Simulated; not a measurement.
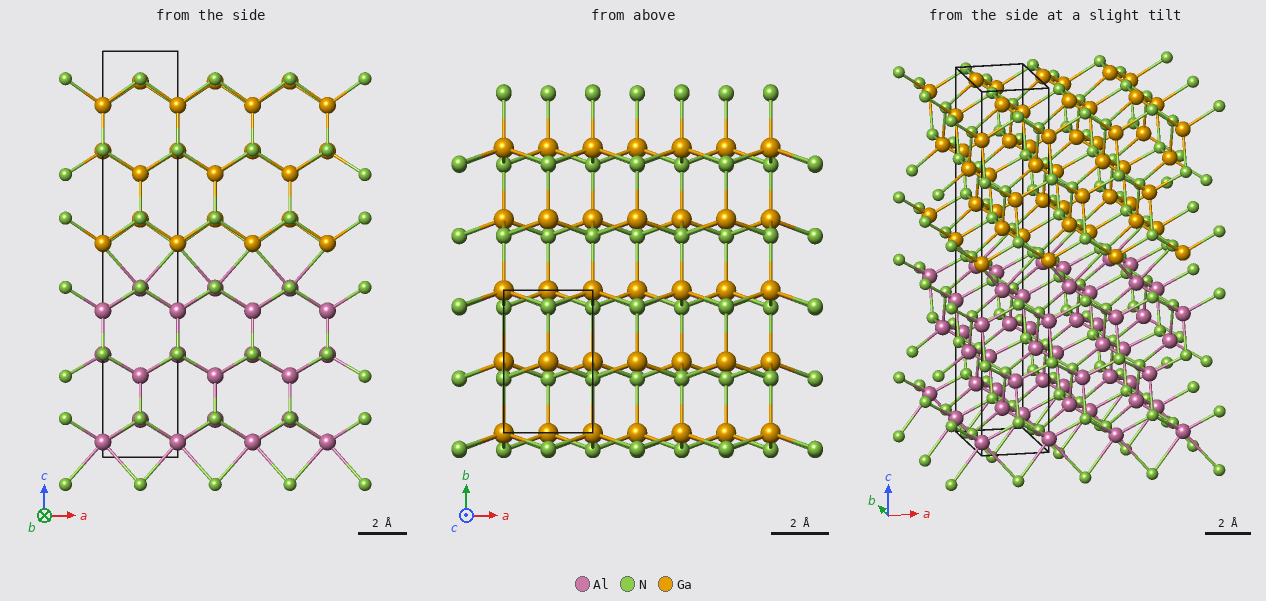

A ball-and-stick picture of a periodic stack of two materials, seen from the side, from above and from the side at a slight tilt; the box is the simulation cell in a reduced setting, and 3×2 cells are drawn in the plane (a layer on the cell's face shows at both ends).

Q: Name the layers and the planes on which they meet.

A: AlN (1 0 0) (P6_3mc, 12 atoms) and GaN (1 0 0) (P6_3mc, 12 atoms).

Q: Give the in-plane cell and the period of the stack.

A: The in-plane vectors are 3.13 and 5.02 Å long, those of AlN, to which GaN is strained; the stack repeats after 17.0 Å.

The atoms and the stacking vector were relaxed with DFT PBE, scalar-relativistic, plane waves, PAW, the in-plane cell held. The two parents, named as they started, are listed structures, not always the stable forms, and thin layers can change their stacking on relaxation.

Run time: the PBE cell relaxation behind this (24 atoms in its input) took 4.4 min (wall time) on 4 threads of Intel Xeon Platinum 8259CL (Skylake/Cascade Lake), with a peak memory of 1.5 GiB. The host was shared, so the time is rough. The program was a development build.
